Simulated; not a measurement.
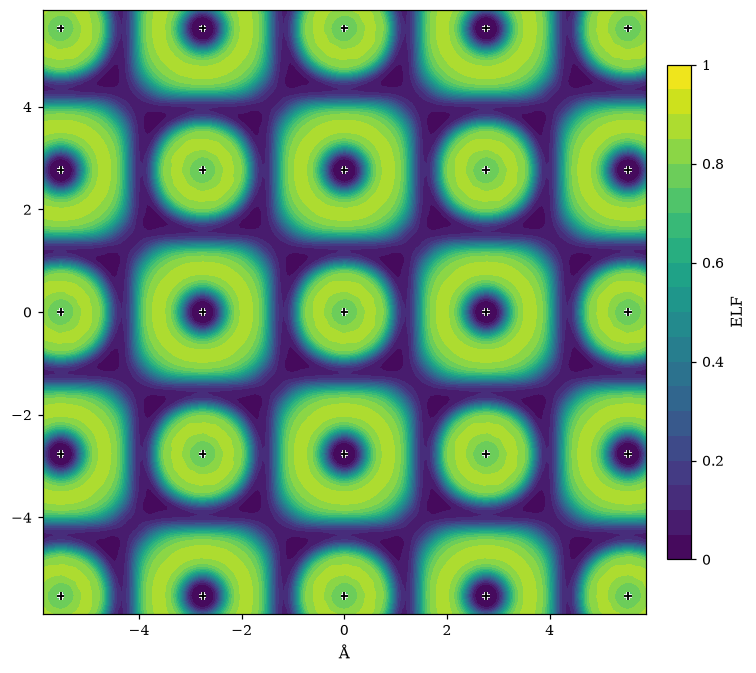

The electron localisation function on a plane through atoms (crosses mark nuclei in the plane).

The calculation used an electronic-structure code, DFT, PBEsol, PAW with the program's default frozen-core files, scalar-relativistic; relaxation of cell and atoms.

Candidates:
A. CaS, a = 5.53 Å, b = 5.53 Å, c = 5.53 Å, α = 90.00°, β = 90.00°, γ = 90.00°. Space group Fm-3m; computed pressure about 4 GPa in this cell.
B. YHg, a = 3.65 Å, b = 3.65 Å, c = 3.65 Å, α = 90.00°, β = 90.00°, γ = 90.00°. Space group Pm-3m; computed without spin polarisation.
C. GaAs, a = 5.45 Å, b = 5.45 Å, c = 5.45 Å, α = 90.00°, β = 90.00°, γ = 90.00°. Space group F-43m; computed pressure about 10 GPa in this cell.

Question: Which candidate gave the map?

Answer: Candidate A: CaS on the (100) plane of the conventional cell, which holds Ca and S. Ca–S (2.76 Å): the ELF peaks at about 0.85 in the valence shell of S, 0.9 Å from its nucleus, and is about 0.30 at the midpoint; a largely ionic contact.

Cost: 3 timed runs behind this (PBEsol relaxation; inputs of 2 atoms) needed 1.5 to 35 s of wall time each, on one thread of various AMD EPYC and Intel Xeon processors. The hosts were shared, and the program was a development build.
